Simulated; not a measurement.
# Run report: ScAs, band-structure calculation (part 1 of 2)

- system: ScAs (Fm-3m, 2 atoms in the cell)
- method: DFT, PBE, PAW with the program's default frozen-core files, scalar-relativistic, no spin polarisation

The structure derives from an entry of the Crystallography Open Database. It belongs to a series of runs on one base structure; here: PAW files in place of LAPW. Figures and captions count atoms from 1; the log counts them from 0 in places.

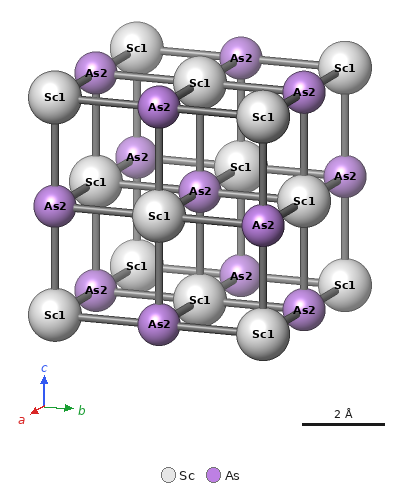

Figure 1. The structure as given in the input (ball-and-stick view of the cell 4 times as large as that of the calculation, set on its symmetry axes, seen slightly off an axis; atoms are numbered from 1 in the order of the input). Near neighbours in the crystal (not all of them lie inside the picture): Sc has 6 As at 2.74 Å; As has 6 Sc at 2.74 Å.

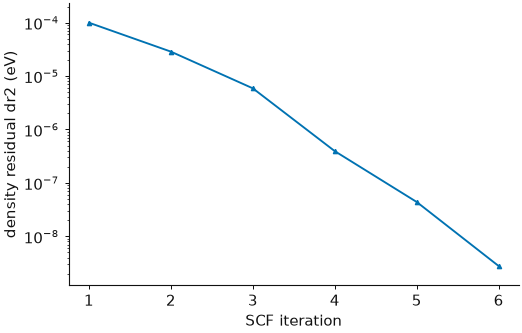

Figure 2. Convergence of the self-consistent field: density residual dr2 against the SCF iteration. The residual falls at every step.

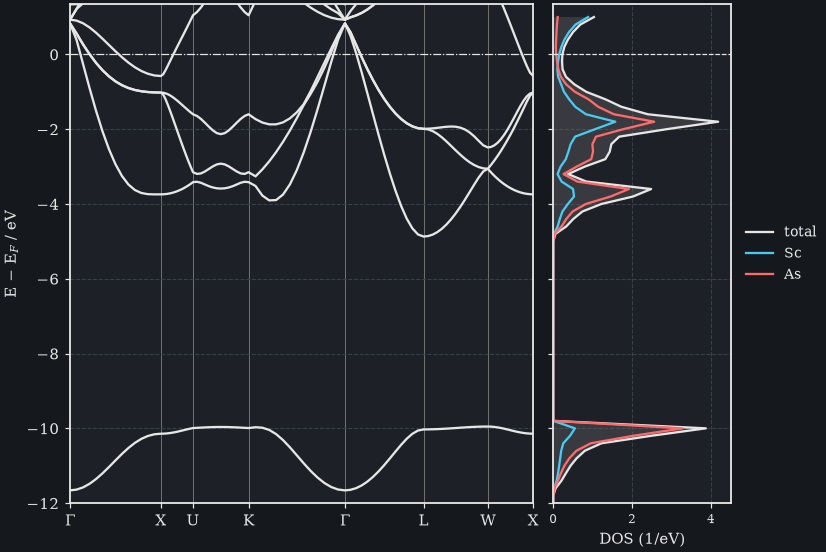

Figure 3. Band structure along Γ–X–U–K–Γ–L–W–X and density of states (projected on Löwdin-orthogonalised atomic shells), with energies from the Fermi level. Bands cross the Fermi level: a metal at this level of theory.

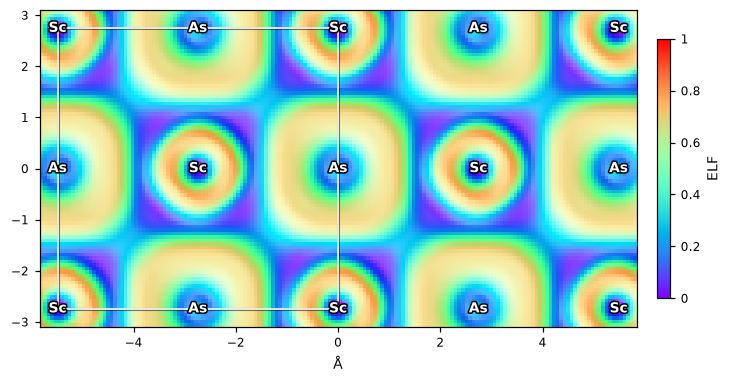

Figure 4. ELF on the (010) plane of the conventional cell. Atoms in the plane: Sc and As. Sc–As (2.74 Å): the ELF is about 0.45 at the midpoint (no shared pair; the contact is polar). The strong features right at Sc lie inside the PAW spheres (semicore, d or f shells) and say nothing about bonding. The plotted fields are those of the smooth pseudo-waves, so they aren't physical inside the PAW spheres.

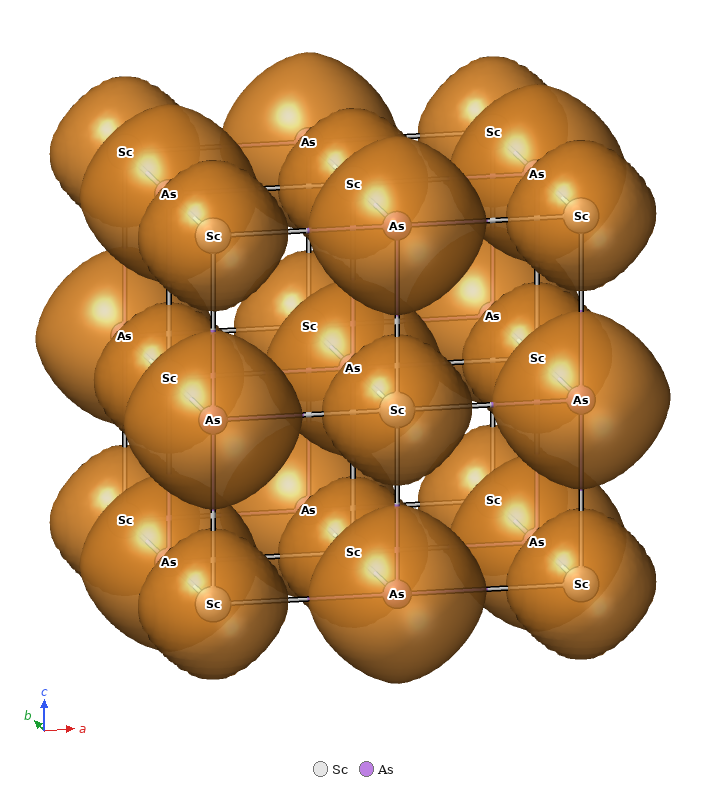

Figure 5. Isosurface of the valence electron density at 0.3 e/Å³ (orange), seen slightly off an axis. Sticks mark near contacts. The outline is the cell set on symmetry axes. At this value the density breaks into separate islands; it holds about 85 % of the electrons treated as valence (semicore included). It is pinched off along the Sc–As (2.74 Å) contacts. On the grid the lowest density along these lines, outside the cores, is 0.26 e/Å³ (Sc–As, 2.74 Å).

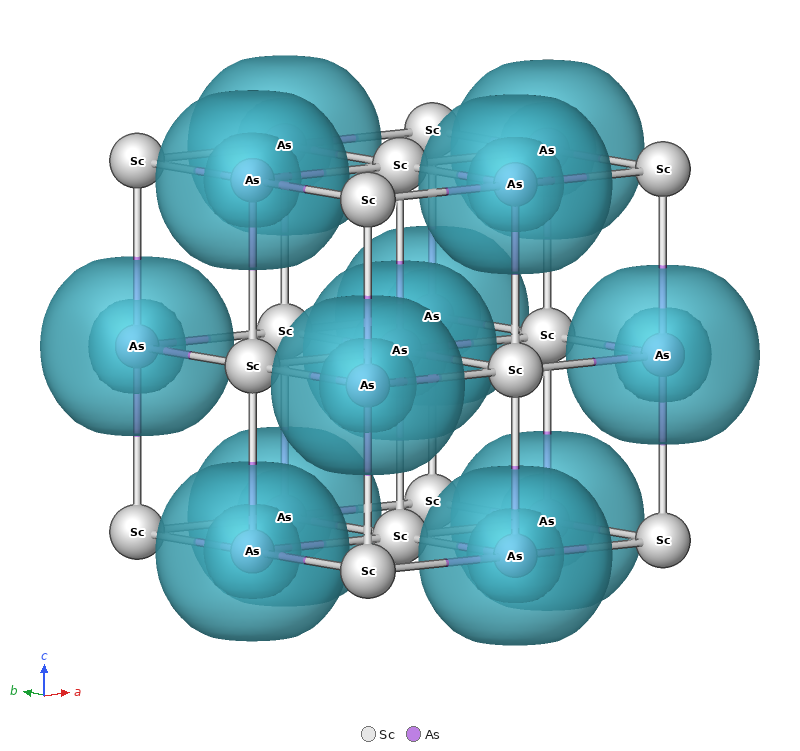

Figure 6. Isosurface of the electron localisation function at 0.6 (cyan), seen at an oblique angle. Only the valence region is drawn (cores and ρ < 0.01 e/Å³ removed). Sticks mark near contacts. The outline is the cell set on symmetry axes. Values along some short contacts: Sc–As (2.74 Å): the ELF is about 0.45 at the midpoint (no shared pair; the contact is polar).

These pictures come from the run below.

The input:
```yaml
crystal:
  lattice:
    - [0.0, 2.7435, 2.7435]
    - [2.7435, 0.0, 2.7435]
    - [2.7435, 2.7435, 0.0]
  atoms:
    - { symbol: Sc, position: [0.0, 0.0, 0.0] }
    - { symbol: As, position: [0.5, 0.5, 0.5] }
kpoints:
  mp_grid: { grid: [10, 10, 10] }
  band_path:
    path:
      - [0.0, 0.0, 0.0]
      - [0.5, 0.0, 0.5]
      - [0.625, 0.25, 0.625]
      - [0.375, 0.375, 0.75]
      - [0.0, 0.0, 0.0]
      - [0.5, 0.5, 0.5]
      - [0.5, 0.25, 0.75]
      - [0.5, 0.0, 0.5]
    npoints: 14
scf:
  occupations: { method: fermi_dirac, width: 0.03 }
hamiltonian:
  xc: pbe
  pseudopotentials: { kind: paw }
output:
  forces: true
  stress: true
  eigenvalues: true
  efg: { contact_densities: true }
  populations: true
  bader: true
  dos: { projected: true, de: 0.2, e_range: [-14, 8] }
  write_density: true
  write_potential: true
  elf: true
  volumetric_format: npy
```

Launched with:
```bash
dft run input.yaml --threads 1 --pin off --max-ram 2048MiB --backend cpu --events-out ev --progress --plain --runs-dir out
```

The program's output:
```
Engine: dft, aarch64-unknown-linux-gnu
Pseudopotentials: kind: paw
Pseudopotential: Sc, paw, valence charge 11, recommended cutoff 420 eV (normal), Sc.paw
Pseudopotential: As, paw, valence charge 15, recommended cutoff 420 eV (normal), As.paw
Functional definition: PBE
  parameter kappa = 0.804
  parameter beta = 0.06672455060314922
  exchange = pbe_x(kappa = kappa, mu = beta*pi^2/3)
  correlation = pbe_c(beta = beta)
Crystal: 2 atoms, lattice volume = 41.300 Å³
Basis set: ecut = 420 eV, 869 PW (Γ), exchange–correlation on 54×54×54 points (8 copies of the dense FFT grid, shifted against one another)
Bands: 17, of which v1, the nominal top of the filled ones, is band 13 counted from 1 (12 counted from 0)
Symmetry: 48 space group operations
Space group: Fm-3m (ITA 225), of the structure as read, at distance tolerance 3.5e-5 Å
k-points: 47 of 1000
Non-local potential: Sc, projectors of the file, l = 0: 3, l = 1: 2, l = 2: 3, l = 3: 1
Non-local potential: As, projectors of the file, l = 0: 2, l = 1: 2, l = 2: 3, l = 3: 1
PAW form: soft (Blöchl's): semilocal exchange-correlation on the pseudo side does not see the compensation charge
PAW one-centre angular grid: Sc, 590 points (default); XC on 64 Gauss nodes
PAW one-centre angular grid: As, 590 points (default); XC on 64 Gauss nodes
Initial density: superposition of atomic densities (neutral atoms: chi_scale 0, normalization atom), corrected by the library's trained network
Initial wavefunctions: pseudopotential atomic-orbital guess
Functional: x = pbe(κ = 0.804, μ = 0.2195149727645171), c = pbe(β = 0.06672455060314922)
SCF iter   1: F=—  HF=-6994.707698 eV  |F-HF|=—  |Δ(HF+E_count)|=         —  Δρ=6.13e-4  dr2=9.96e-5  ethr=1.77e-3  ⟨swp⟩=5.0  Hψ=3339  notcnv=0
preconditioner: auto → Kerker (q_TF=auto, 2.526 Å⁻¹)  [metal: Δε(μ)=0.060 eV  Ē_g=6.769 eV  σ=0.030 eV  W_gap=0.44  n_scr=14 (ndim 8)  ℏωp=16.3 eV  f_vac=0.000  D(μ)=0.59/eV (n_scr^D=0)]
SCF iter   2: F=—  HF=-6994.707292 eV  |F-HF|=—  |Δ(HF+E_count)|=   4.06e-4  Δρ=3.73e-4  dr2=2.86e-5  ethr=3.83e-7  ⟨swp⟩=2.1  Hψ=1610  notcnv=0
SCF iter   3: F=—  HF=-6994.707329 eV  |F-HF|=—  |Δ(HF+E_count)|=   3.70e-5  Δρ=1.09e-4  dr2=5.88e-6  ethr=1.10e-7  ⟨swp⟩=2.0  Hψ=1362  notcnv=0
SCF iter   4: F=—  HF=-6994.707328 eV  |F-HF|=—  |Δ(HF+E_count)|=   1.38e-6  Δρ=3.30e-5  dr2=3.92e-7  ethr=2.26e-8  ⟨swp⟩=2.0  Hψ=1361  notcnv=0
iter 5 did not close the SCF: its close was put off for the readings that it lacked (scf_convergence_deferred on its scf_iter line)
SCF iter   5: F=-6994.707328 eV  HF=-6994.707328 eV  |F-HF|=1.72e-8  |Δ(HF+E_count)|=   1.44e-7  Δρ=1.01e-5  dr2=4.38e-8  ethr=1.51e-9  ⟨swp⟩=2.4  Hψ=1221  notcnv=0
SCF iter   6: F=-6994.707328 eV  HF=-6994.707328 eV  |F-HF|=2.05e-9  |Δ(HF+E_count)|=   2.09e-8  Δρ=2.79e-6  dr2=2.77e-9  ethr=1.69e-10  ⟨swp⟩=4.1  Hψ=3853  notcnv=0
SCF 1 converged in 6 iterations: F = -6994.707328 eV  dr2 = 2.77e-9
  greatest PAW one-centre occupation: 0.999 electrons in one spin orbital (limit 2), on the As atom at site 1 (counted from 0), in its partial waves of l = 2
NSCF: frozen V_eff on 99 k-points
SCF converged after 6 iterations
Free energy (F): -6994.707328 eV
Harris-Foulkes:  -6994.707328 eV  (|F-HF|=2.05e-9)
Internal energy: -6994.705686 eV  (E = F + TS)
E sigma→0 (E₀):  -6994.706507 eV
Entropy (-TS):   -0.001642 eV (-0.821 meV/atom)
Fermi energy:    10.979800 eV
--- Per-component energies (eV) ---
  E_band       = -365.737438
  E_kinetic    = 366.275747
  E_local      = -2436.795833  (includes V_loc(G=0)·N_el)
  E_nonlocal   = -589.270400
  E_hartree    = 1194.270799
  E_xc         = -185.417537
  E_vxc        = -210.954966  (∫ρ·V_xc dr)
  E_paw        = -2790.338776  (= ΣΔE_a)
  E_vpaw       = 116.466947  (= ΣTr[D̂ρ^β])
  E_aug_tail   = 0.000018  (compensation charges beyond the density's cutoff)
  E_ewald      = -2553.429704
  E_smearing   = -0.001642  (= −TS)
  E_closure    = -0.000000  (closes the sum)
  Σ components = -6994.707328   (vs F -6994.707328, Δ=0.00e0)
--- Forces (eV/Å), atoms counted from 1 ---
  atom   1  Sc    -0.00000000     0.00000000     0.00000000
  atom   2  As     0.00000000    -0.00000000    -0.00000000
  max |Σ_I F_I| component: 6.25e-31 eV/Å
--- Stress (GPa, compression-positive) ---
       -0.164308      -0.000000       0.000000
       -0.000000      -0.164308       0.000000
       -0.000000       0.000000      -0.164308
  P = ⅓ Tr σ = -0.1643 GPa (-1.643 kbar)
--- PAW observables at the nuclei: V_zz in 10²¹ V/m², potentials from the cell's mean, atoms counted from 1 ---
  atom   1  Sc V_zz =    -0.000000   η = 0.0000   by run symmetry: forbidden
            electrostatic potential = -2369.866045 V   contact ρ = 48555.171527 e/Å³
  atom   2  As V_zz =    +0.000000   η = 0.0000   by run symmetry: forbidden
            electrostatic potential = -4517.178167 V   contact ρ = 235490.026991 e/Å³
--- Band table (eV; the first three rows and the last of 47) ---
```

The run behind this (2 atoms in its input) needed 15 s of wall time on one thread (processor not recorded). The program was a development build.
